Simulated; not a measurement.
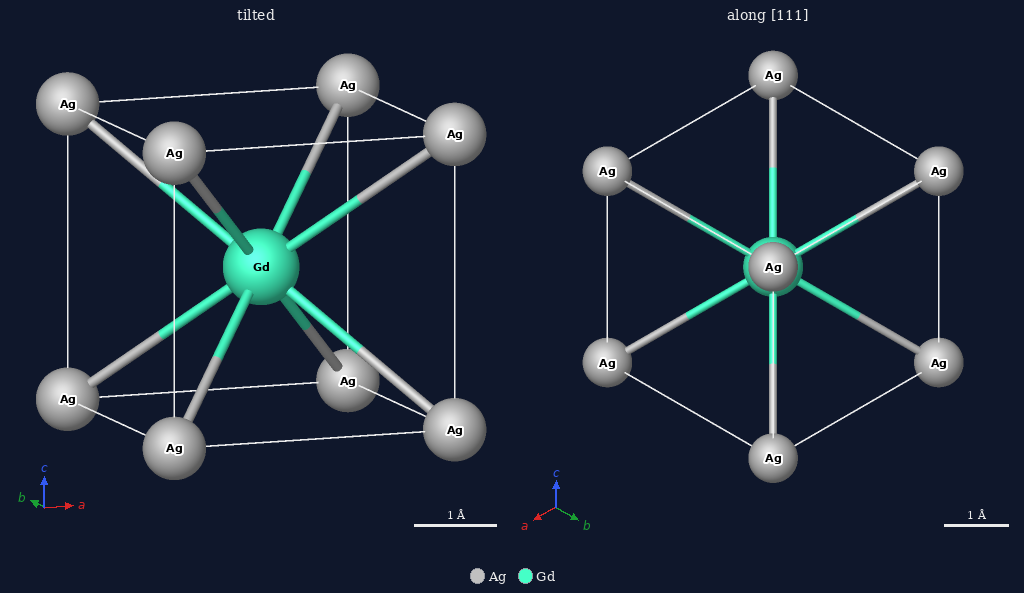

Ball-and-stick model, viewed slightly off an axis and along [111]. The wireframe shows the conventional unit cell.

The material is GdAg. It is primitive cubic, space group Pm-3m (No. 221). Its structure type: caesium chloride (CsCl, B2) type. Atoms per cell: 2 (1 Gd, 1 Ag). Around each Ag lie eight Gd in a cubic arrangement at about 3.2 Å. Gd is coordinated by eight Ag in a cubic arrangement at about 3.2 Å. The bonds build a three-dimensional framework.

The picture shows a structure as deposited in the Crystallography Open Database, scaled to 104.1 % of the listed volume; the geometry isn't optimised. It was the input of a calculation with the program.

Time and hardware: the run behind this (4 atoms in its input) took 34 s of wall time on one thread (processor not recorded). The program was a development build.
